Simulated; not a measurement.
System: BeNi.

Input file:

```
crystal:
  lattice:
    - [2.6106424924, 0.0, 0.0]
    - [0.0, 2.6106424924, 0.0]
    - [0.0, 0.0, 2.6106424924]
  atoms:
    - { symbol: Be, position: [0.0, 0.0, 0.0] }
    - { symbol: Ni, position: [0.5, 0.5, 0.5] }
basis:
  ecutwfc: 420
kpoints:
  mp_grid: { grid: [22, 22, 22] }
hamiltonian:
  xc: pbe
scf:
  occupations: { method: gaussian, width: 0.1 }
output:
  forces: true
  stress: true
  eigenvalues: true
  write_density: true
  write_potential: true
  elf: true
  volumetric_format: npy
relax:
  adjacent_minimum: "off"
  f_tol: 0.01
  max_steps: 80
  cell: { stress_tol: 0.05 }
```

Launched as:

```sh
dft run input.yaml --threads 1 --pin off --max-ram 2560MiB --backend cpu --events-out ev --progress --plain --runs-dir out
```

Below, planes, directions and counts refer to the conventional cell (a = 2.61 Å, b = 2.61 Å, c = 2.61 Å, α = 90.00°, β = 90.00°, γ = 90.00°).

The fields are those of the relaxed geometry.

Space group Pm-3m; a cell that goes back to a database of computed crystals (as listed there, or changed since), not necessarily the ambient phase; started from the database_221 prototype, which need not be the ambient phase; computed without spin polarisation.

Level of theory: DFT PBE, scalar-relativistic, plane waves, PAW.

**What can the converged valence pseudo-density and electron localisation function tell about the bonding?**

Be–Ni (2.26 Å): ρ is about 0.36 e/Å³ halfway; the ELF is about 0.30 at the midpoint; no localised pair shows between them.

**Does the calculation make it a metal, or give it a gap?**

It is metallic or semimetallic at this level of theory: no gap opens.

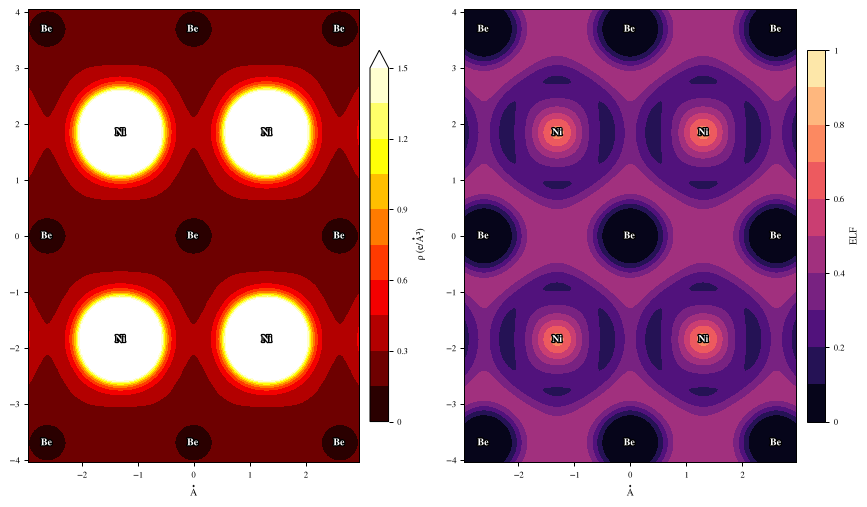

Computed valence pseudo-density and electron localisation function on the (011̄) plane of the conventional cell, in this order. 

In a PAW calculation such maps are meaningful between the atoms, not at the nuclei.

The PBE cell relaxation behind this (2 atoms in its input) took 13 s (wall time) on one thread of Intel Xeon 6975P-C (Granite Rapids), with a peak memory of 0.43 GiB. The host was shared, and the program was a development build.
